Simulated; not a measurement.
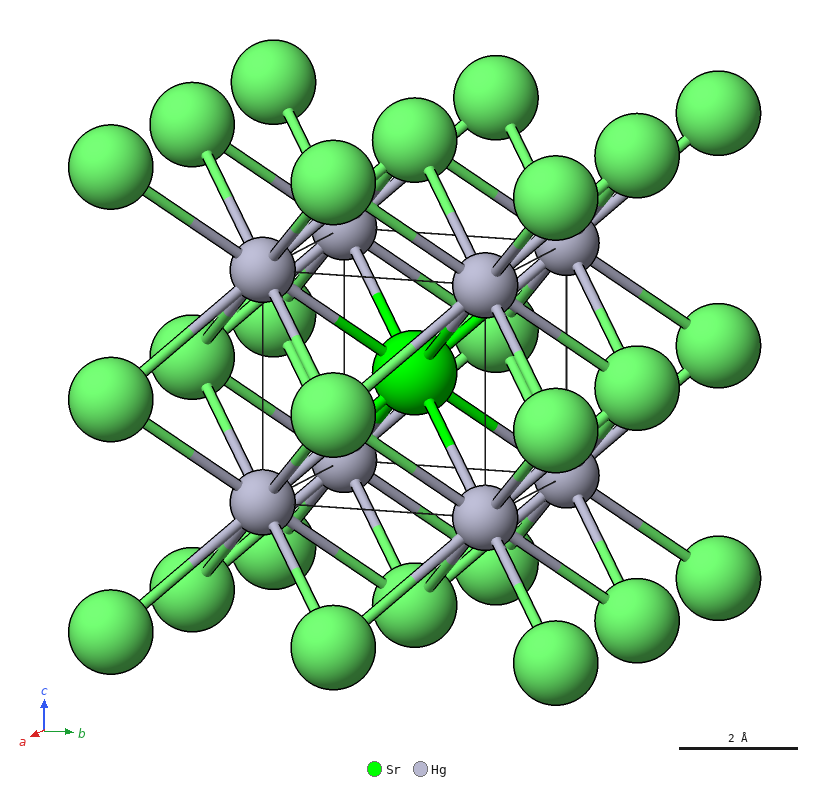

This ball-and-stick model is shown slightly off an axis. The conventional unit cell is outlined; an atom on or near a face, edge or corner is repeated at each equivalent position. Every bond is drawn to its end, so some atoms lie outside the box, in fainter colours. Cell: a = 4.02 Å, b = 4.02 Å, c = 4.02 Å, α = 90.00°, β = 90.00°, γ = 90.00°.

Source of the structure: a structure as deposited in the Crystallography Open Database. Earlier steps of the study may have refined or changed the cell and positions. A calculation with the program used it as input.

What structure is drawn here?

Chemical formula SrHg. It belongs to space group Pm-3m (No. 221) and has a primitive cubic lattice. Its structure type: caesium chloride (CsCl, B2) type. The cell comprises 1 formula unit: 1 Sr, 1 Hg. Around each Sr lie eight Hg in a cubic arrangement at about 3.5 Å. Hg is surrounded by eight Sr in a cubic arrangement at about 3.5 Å. The bonds build a three-dimensional framework.

Results below were computed with DFT PBE, scalar-relativistic, plane waves, PAW; the settings were a kinetic-energy cutoff of 420 eV, k-point mesh 10×10×10, Gaussian smearing of 0.1 eV, no spin polarisation.

How large a gap does the method give, if there is one?

No gap: in this calculation bands cross the Fermi level.

How are the electrons shared out in a Bader analysis?

Sr +1.24 e; Hg -1.24 e.

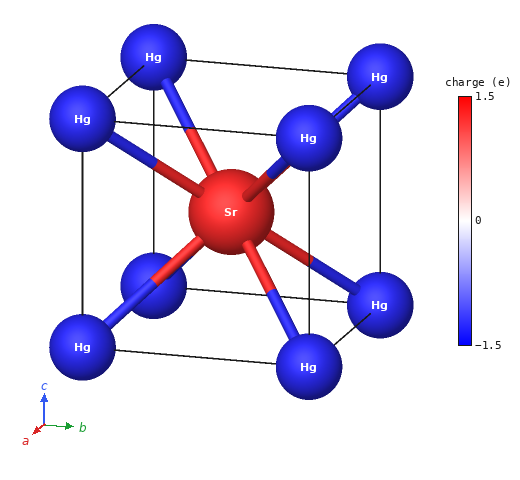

The atoms coloured by those charges. The run's cell of 2 atoms is drawn.

Has the structure come to rest?

Yes. All forces vanish to within 0.01 eV/Å. The pressure is 0.0 GPa, close to zero.

Timing: the PBE single point behind this (2 atoms in its input) needed 27 s on one thread (processor not recorded). The program was a development build.
